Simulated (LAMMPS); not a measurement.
Single-point calculation, with input and output: HgSe

HgSe (F-43m, 2 atoms in the cell), computed with classical potential CdTeZnSeHgS0.sw (style sw) (LAMMPS 22 Jul 2025 update 4).

The structure derives from an entry of the Crystallography Open Database. The geometry comes from this level: r2SCAN.

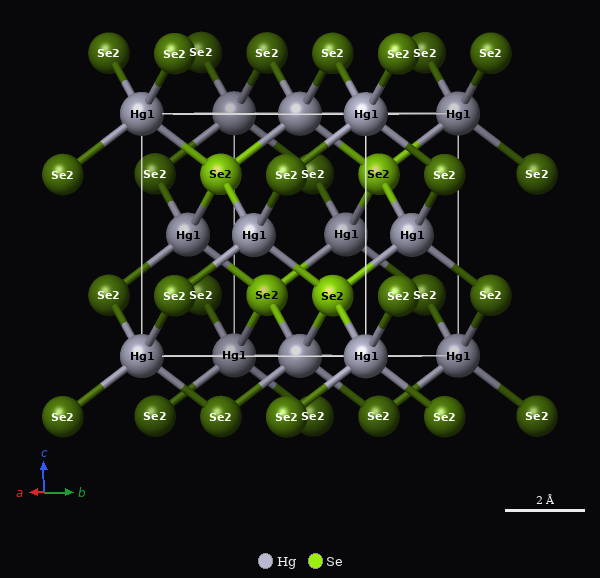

The input geometry (ball-and-stick view of the cell 4 times as large as that of the calculation, set on its symmetry axes, seen at an oblique angle; neighbours outside the cell are drawn fainter; atoms are numbered from 1 in the order of the input). Near neighbours in the crystal (not all of them lie inside the picture): Hg has 4 Se at 2.68 Å; Se has 4 Hg at 2.68 Å.

## Input
```
units metal
boundary p p p
atom_style atomic
read_data data.lmp
pair_style sw
pair_coeff * * CdTeZnSeHgS0.sw Hg Se
thermo_style custom step pe press pxx pyy pzz pyz pxz pxy vol fmax
thermo_modify format float %.8f
dump 1 all custom 1 dump.lmp id type x y z fx fy fz
dump_modify 1 sort id format float %.8f
run 0
```

## File data.lmp
```
crystal

2 atoms
2 atom types

0.0 4.37370245 xlo xhi
0.0 3.78773743 ylo yhi
0.0 3.57111309 zlo zhi
2.18685122 2.18685122 1.26257914 xy xz yz

Masses

1 200.5920
2 78.9710

Atoms

1 1 4.37370245 0.00000000 0.00000000
2 2 2.18685122 1.26257914 0.89277827
```

Launch command:
```bash
lmp -in in.lmp -log none -nocite
```

## Output
```
using 1 OpenMP thread(s) per MPI task
Reading data file ...
  triclinic box = (0 0 0) to (4.3737024 3.7877374 3.5711131) with tilt (2.1868512 2.1868512 1.2625791)
WARNING: Triclinic box skew is large. LAMMPS will run inefficiently. (src/src/domain.cpp:221)
  1 by 1 by 1 MPI processor grid
  reading atoms ...
  2 atoms
  read_data CPU = 0.001 seconds
WARNING: No fixes with time integration, atoms won't move
Neighbor list info ...
  max neighbors/atom: 2000, page size: 100000
  master list distance cutoff = 6.3087989
  ghost atom cutoff = 6.3087989
  binsize = 3.1543995, bins = 3 2 2
  1 neighbor lists, perpetual/occasional/extra = 1 0 0
  (1) pair sw, perpetual
      attributes: full, newton on
      pair build: full/bin/atomonly
      stencil: full/bin/3d
      bin: standard
Setting up Verlet run ...
  Unit style    : metal
  Current step  : 0
  Time step     : 0.001
Per MPI rank memory allocation (min/avg/max) = 3.083 | 3.083 | 3.083 Mbytes
   Step         PotEng         Press           Pxx            Pyy            Pzz            Pyz            Pxz            Pxy           Volume          Fmax
         0  -3.45416915 -23628.56140990 -23628.56097340 -23628.56227209 -23628.56098420 0.00059703 0.00083200 0.00117663 59.16061816 0.00000004
Loop time of 2.087e-06 on 1 procs for 0 steps with 2 atoms

0.0% CPU use with 1 MPI tasks x 1 OpenMP threads

MPI task timing breakdown:
Section |  min time  |  avg time  |  max time  |%varavg| %total
---------------------------------------------------------------
Pair    | 0          | 0          | 0          |   0.0 |  0.00
Neigh   | 0          | 0          | 0          |   0.0 |  0.00
Comm    | 0          | 0          | 0          |   0.0 |  0.00
Output  | 0          | 0          | 0          |   0.0 |  0.00
Modify  | 0          | 0          | 0          |   0.0 |  0.00
Other   |            | 2.087e-06  |            |       |100.00

Nlocal:              2 ave           2 max           2 min
Histogram: 1 0 0 0 0 0 0 0 0 0
Nghost:            187 ave         187 max         187 min
Histogram: 1 0 0 0 0 0 0 0 0 0
Neighs:              0 ave           0 max           0 min
Histogram: 1 0 0 0 0 0 0 0 0 0
FullNghs:           68 ave          68 max          68 min
Histogram: 1 0 0 0 0 0 0 0 0 0

Total # of neighbors = 68
Ave neighs/atom = 34
Neighbor list builds = 0
Dangerous builds = 0
```

## Key numbers

- outcome: converged
- space group (tolerance 0.01 Å): F-43m (216)
- potential energy: −3.4542 eV
- pressure: −2.36 GPa
- largest force (length of the vector): under 0.001 eV/Å
- hardware: 1 thread of Arm Neoverse V1, 24 GiB of memory available, shared host
- peak memory: 0.03 GiB

Run time: the LAMMPS run behind this (2 atoms in its input) took 0.18 s of wall time on one thread of Arm Neoverse V1. The machine was shared with other jobs.
